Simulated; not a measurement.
# HgS: how the settings move a relaxation

How sensitive is a relaxation of HgS to its settings? A reference run comes first, then two runs with altered input.

Method: reference: DFT, PBEsol, PAW with the program's default frozen-core files, scalar-relativistic; relaxation of cell and atoms.

**1. The system as given**

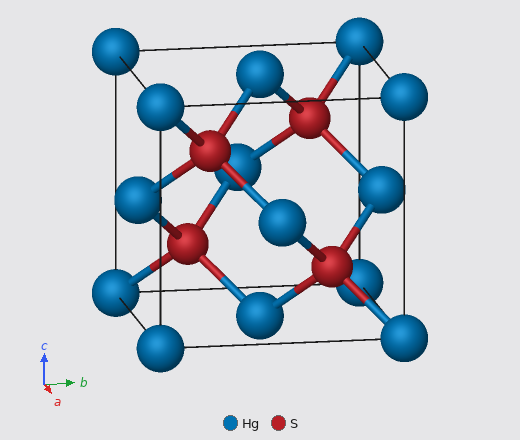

Start, viewed slightly off an axis; mercury blue, sulfur red. Atoms on the faces are drawn again on the opposite ones. The cell drawn here is the conventional one.

Coordinates:

```cif
data_structure
_symmetry_space_group_name_H-M 'P 1'
_symmetry_Int_Tables_number 1
_cell_length_a 4.1378
_cell_length_b 4.1378
_cell_length_c 4.1378
_cell_angle_alpha 60.000
_cell_angle_beta 60.000
_cell_angle_gamma 60.000
_cell_volume 50.09
loop_
_atom_site_label
_atom_site_type_symbol
_atom_site_fract_x
_atom_site_fract_y
_atom_site_fract_z
_atom_site_occupancy
Hg1 Hg 0.00000 0.00000 0.00000 1
S1 S 0.75000 0.75000 0.75000 1
```

**2. Baseline**

File input.yaml:

```yaml
crystal:
  lattice:
    - [0.0, 2.92585, 2.92585]
    - [2.92585, 0.0, 2.92585]
    - [2.92585, 2.92585, 0.0]
  atoms:
    - { symbol: Hg, position: [0.0, 0.0, 0.0] }
    - { symbol: S, position: [0.75, 0.75, 0.75] }
kpoints:
  mp_grid: { grid: [10, 10, 10] }
scf:
  occupations: { method: fermi_dirac, width: 0.08 }
hamiltonian:
  xc: pbesol
  pseudopotentials: { kind: paw }
relax:
  f_tol: 0.002
  max_steps: 80
  cell: {}
output:
  forces: true
  stress: true
  write_density: true
  write_potential: true
  elf: true
  volumetric_format: npy
```

Command:

```bash
> dft run input.yaml --threads 1 --pin off --max-ram 3072MiB --backend cpu --events-out ev --progress --plain --runs-dir out
```

The main lines of its log:

```text
[...]
Basis set: ecut = 420 eV, 941 PW (Γ), exchange–correlation on 60×60×60 points (8 copies of the dense FFT grid, shifted against one another)
[...]
k-points: 47 of 1000 (time reversal used)
[...]
SCF iter   1: F=—  HF=-14553.281013 eV  |F-HF|=—  |Δ(HF+E_count)|=         —  Δρ=4.72e-3  dr2=1.77e-2  ethr=1.77e-3  ⟨swp⟩=5.4  Hψ=3951  notcnv=0
preconditioner: auto → none  [insulator: Δε(μ)=0.545 eV  Ē_g=11.387 eV  σ=0.080 eV  W_gap=0.89  n_scr=14 (ndim 8)  ℏωp=22.3 eV  f_vac=0.120  D(μ)=0.03/eV (n_scr^D=0)  ε∞_Penn≈4.8]
SCF iter   2: F=—  HF=-14553.276187 eV  |F-HF|=—  |Δ(HF+E_count)|=   4.83e-3  Δρ=1.30e-3  dr2=8.36e-4  ethr=6.81e-5  ⟨swp⟩=2.1  Hψ=1587  notcnv=0
[...]
relax step   1: F+E_penalty+E_count = -14553.27604925 eV  Δ(F+E_penalty+E_count) = +0.000e0 eV  max|allowed force component| = 1.920e-16 eV/Å  Δτ_max = 0.0000 Å  P = +0.770 GPa  Ω = 50.094 Å³  (6 SCF iters, dr2 threshold 1.00e-7 eV, accepted)
[...]
Basis set: ecut = 420 eV, 965 PW (Γ), exchange–correlation on 60×60×60 points (8 copies of the dense FFT grid, shifted against one another)
[...]
relax step   2: F+E_penalty+E_count = -14553.27743875 eV  Δ(F+E_penalty+E_count) = -1.390e-3 eV  max|allowed force component| = 8.963e-17 eV/Å  Δτ_max = 0.0000 Å  P = -0.018 GPa  Ω = 50.735 Å³  energy of the carried Pulay correction = -9.507e-5 eV  (4 SCF iter
[...]
SCF iter   4: F=—  HF=-14553.277530 eV  |F-HF|=—  |Δ(HF+E_count)|=   1.74e-6  Δρ=2.06e-6  dr2=7.32e-10  ethr=2.63e-11  ⟨swp⟩=2.0  Hψ=1176  notcnv=0
SCF iter   5: F=-14553.277530 eV  HF=-14553.277530 eV  |F-HF|=1.64e-10  |Δ(HF+E_count)|=   2.64e-8  Δρ=2.48e-7  dr2=1.92e-11  ethr=1.00e-12  ⟨swp⟩=4.5  Hψ=3849  notcnv=0
[...]
relax step   3: F+E_penalty+E_count = -14553.27753031 eV  Δ(F+E_penalty+E_count) = -9.156e-5 eV  max|allowed force component| = 7.864e-17 eV/Å  Δτ_max = 0.0000 Å  P = -0.019 GPa  Ω = 50.735 Å³  stress off target by 1.93e-2 GPa  SCF on the basis re-selected at 
[...]
SCF converged after 5 iterations
Free energy (F): -14553.277530 eV
[...]
E sigma→0 (E₀):  -14553.277107 eV
[...]
Fermi energy:    8.190677 eV
[...]
  P = ⅓ Tr σ = -0.0193 GPa (-0.193 kbar)
[...]
--- Relaxed structure (2 steps of the walk, 2 accepted, 1 SCFs on fresh bases) ---
[...]
```

It took 15 s on 1 thread of Intel Xeon Platinum 8488C (Sapphire Rapids), shared host; peak memory 0.4 GiB.

**3. Changed: mp_grid.grid [8, 8, 8], f_tol 0.1, max_displacement 0.05**

Edit input.yaml of step 2 so:

```diff
@@ -9,3 +9,3 @@
 kpoints:
-  mp_grid: { grid: [10, 10, 10] }
+  mp_grid: { grid: [8, 8, 8] }
 scf:
@@ -16,5 +16,6 @@
 relax:
-  f_tol: 0.002
+  f_tol: 0.1
   max_steps: 80
   cell: {}
+  max_displacement: 0.05
 output:
@@ -22,5 +23 @@
   stress: true
-  write_density: true
-  write_potential: true
-  elf: true
-  volumetric_format: npy
```

Command:

```bash
> dft run input.yaml --threads 1 --pin off --max-ram 3072MiB --backend cpu --events-out ev --progress --plain --runs-dir out
```

Standard output, cut to the lines that bear on the results:

```text
[...]
Pseudopotentials: kind: paw
Pseudopotential: Hg, paw, valence charge 20, recommended cutoff 420 eV (normal), Hg.paw
Pseudopotential: S, paw, valence charge 6, recommended cutoff 420 eV (normal), S.paw
Functional definition: PBEsol
[...]
Crystal: 2 atoms, lattice volume = 50.094 Å³
Basis set: ecut = 420 eV, 941 PW (Γ), exchange–correlation on 60×60×60 points (8 copies of the dense FFT grid, shifted against one another)
Bands: 17, of which v1, the nominal top of the filled ones, is band 13 counted from 1 (12 counted from 0)
Symmetry: 24 space group operations
Space group: F-43m (ITA 216), of the structure as read, at distance tolerance 3.7e-5 Å
k-points: 29 of 512 (time reversal used)
[...]
SCF iter   1: F=—  HF=-14553.280514 eV  |F-HF|=—  |Δ(HF+E_count)|=         —  Δρ=4.71e-3  dr2=1.76e-2  ethr=1.77e-3  ⟨swp⟩=5.5  Hψ=2452  notcnv=0
[...]
relax step   1: F+E_penalty+E_count = -14553.27547023 eV  Δ(F+E_penalty+E_count) = +0.000e0 eV  max|allowed force component| = 1.665e-16 eV/Å  Δτ_max = 0.0000 Å  P = +0.778 GPa  Ω = 50.094 Å³  (6 SCF iters, dr2 threshold 1.00e-7 eV, accepted)
[...]
relax step   2: F+E_penalty+E_count = -14553.27688808 eV  Δ(F+E_penalty+E_count) = -1.418e-3 eV  max|allowed force component| = 4.655e-17 eV/Å  Δτ_max = 0.0000 Å  P = -0.018 GPa  Ω = 50.741 Å³  energy of the carried Pulay correction = -9.597e-5 eV  (4 SCF iters, dr2 threshold 2.00e-7 eV, accepted)
[...]
relax step   3: F+E_penalty+E_count = -14553.27698410 eV  Δ(F+E_penalty+E_count) = -9.602e-5 eV  max|allowed force component| = 6.997e-17 eV/Å  Δτ_max = 0.0000 Å  P = -0.020 GPa  Ω = 50.741 Å³  stress off target by 1.95e-2 GPa  SCF on the basis re-selected at this cell (its energy is not [...]
SCF converged after 5 iterations
Free energy (F): -14553.276984 eV
[...]
E sigma→0 (E₀):  -14553.276342 eV
Entropy (-TS):   -0.001285 eV (-0.642 meV/atom)
Fermi energy:    8.147919 eV
[...]
--- Forces (eV/Å), atoms counted from 1 ---
  atom   1  Hg    -0.00000000     0.00000000     0.00000000
  atom   2  S      0.00000000    -0.00000000    -0.00000000
[...]
--- Stress (GPa, compression-positive) ---
       -0.019543       0.000000       0.000000
       -0.000000      -0.019543       0.000000
        0.000000       0.000000      -0.019543
  P = ⅓ Tr σ = -0.0195 GPa (-0.195 kbar)
--- Relaxed structure (2 steps of the walk, 2 accepted, 1 SCFs on fresh bases) ---
  F+E_penalty+E_count = -14553.27698410 eV   max|allowed force component| = 6.997e-17 eV/Å   (the final SCF, on the basis selected at the relaxed cell)
  cell:  # Å, volume = 50.7411 Å³
    - [1.4776578895397212e-33, 2.938393029527211, 2.938393029527211]
    - [2.938393029527211, 4.738695990592898e-33, 2.938393029527211]
    - [2.938393029527211, 2.938393029527211, 3.668667863684825e-33]
  atoms:
    - { symbol: Hg, position: [4.717431835116356e-34, -8.22807878217969e-34, -5.814509006073648e-34] }
    - { symbol: S, position: [0.7499999999999999, 0.7499999999999999, 0.7499999999999999] }
```

It took 6.7 s on 1 thread of Intel Xeon Platinum 8488C (Sapphire Rapids), shared host; peak memory 0.39 GiB.

Changing the k-point mesh, convergence setting and walk settings leaves the energy as it was (+0.3 meV/atom).

**4. Changed: occupations.width 0.025**

Edit input.yaml of step 2 so:

```diff
@@ -11,3 +11,3 @@
 scf:
-  occupations: { method: fermi_dirac, width: 0.08 }
+  occupations: { method: fermi_dirac, width: 0.025 }
 hamiltonian:
@@ -22,5 +22 @@
   stress: true
-  write_density: true
-  write_potential: true
-  elf: true
-  volumetric_format: npy
```

Command:

```bash
> dft run input.yaml --threads 1 --pin off --max-ram 3072MiB --backend cpu --events-out ev --progress --plain --runs-dir out
```

Standard output, cut to the lines that bear on the results:

```text
[...]
Pseudopotentials: kind: paw
Pseudopotential: Hg, paw, valence charge 20, recommended cutoff 420 eV (normal), Hg.paw
Pseudopotential: S, paw, valence charge 6, recommended cutoff 420 eV (normal), S.paw
Functional definition: PBEsol
[...]
Crystal: 2 atoms, lattice volume = 50.094 Å³
Basis set: ecut = 420 eV, 941 PW (Γ), exchange–correlation on 60×60×60 points (8 copies of the dense FFT grid, shifted against one another)
Bands: 17, of which v1, the nominal top of the filled ones, is band 13 counted from 1 (12 counted from 0)
Symmetry: 24 space group operations
Space group: F-43m (ITA 216), of the structure as read, at distance tolerance 3.7e-5 Å
k-points: 47 of 1000 (time reversal used)
[...]
SCF iter   1: F=—  HF=-14553.280568 eV  |F-HF|=—  |Δ(HF+E_count)|=         —  Δρ=4.72e-3  dr2=1.77e-2  ethr=1.77e-3  ⟨swp⟩=6.1  Hψ=4176  notcnv=0
[...]
Fermi energy:    8.033125 eV
[...]
--- Forces (eV/Å), atoms counted from 1 ---
  atom   1  Hg    -0.00000000    -0.00000000     0.00000000
  atom   2  S      0.00000000    -0.00000000    -0.00000000
[...]
--- Stress (GPa, compression-positive) ---
       -0.019389      -0.000000      -0.000000
       -0.000000      -0.019389       0.000000
       -0.000000      -0.000000      -0.019389
  P = ⅓ Tr σ = -0.0194 GPa (-0.194 kbar)
--- Relaxed structure (2 steps of the walk, 2 accepted, 1 SCFs on fresh bases) ---
  F+E_penalty+E_count = -14553.27708731 eV   max|allowed force component| = 2.891e-17 eV/Å   (the final SCF, on the basis selected at the relaxed cell)
  cell:  # Å, volume = 50.7335 Å³
    - [-1.6559959106910663e-34, 2.9382477655819943, 2.9382477655819943]
    - [2.9382477655819943, 3.452114552286762e-33, 2.9382477655819943]
    - [2.9382477655819943, 2.9382477655819943, 3.7196215840137806e-33]
  atoms:
    - { symbol: Hg, position: [8.11837106508396e-34, -6.363047591552294e-34, -7.679540196701045e-34] }
    - { symbol: S, position: [0.75, 0.75, 0.75] }
```

Run time: 12 s. Hardware: 1 thread of Intel Xeon Platinum 8488C (Sapphire Rapids), shared host; peak memory 0.41 GiB.

Changing the smearing hardly moves the energy: 0.0 meV/atom.

**5. Comparison**

```tsv
run	ending	energy change	pressure (GPa)	gap (eV)	force (eV/Å)	cycles	time
reference	converged	0	0.0	0.00	0.00	15	15 s
1: mp_grid.grid [8, 8, 8], f_tol 0.1, max_displacement 0.05	converged	+0.3 meV/atom	0.0	0.00	0.00	15	6.7 s
2: occupations.width 0.025	converged	0.0 meV/atom (σ→0)	0.0	0.00	0.00	15	12 s
```

Times don't compare one to one where runs were asked for different outputs or read a saved state (see the inputs); cycles may leave out searches for a lower state.

**Reading.** Semilocal functionals close small gaps, so the missing gap need not be the real solid's.
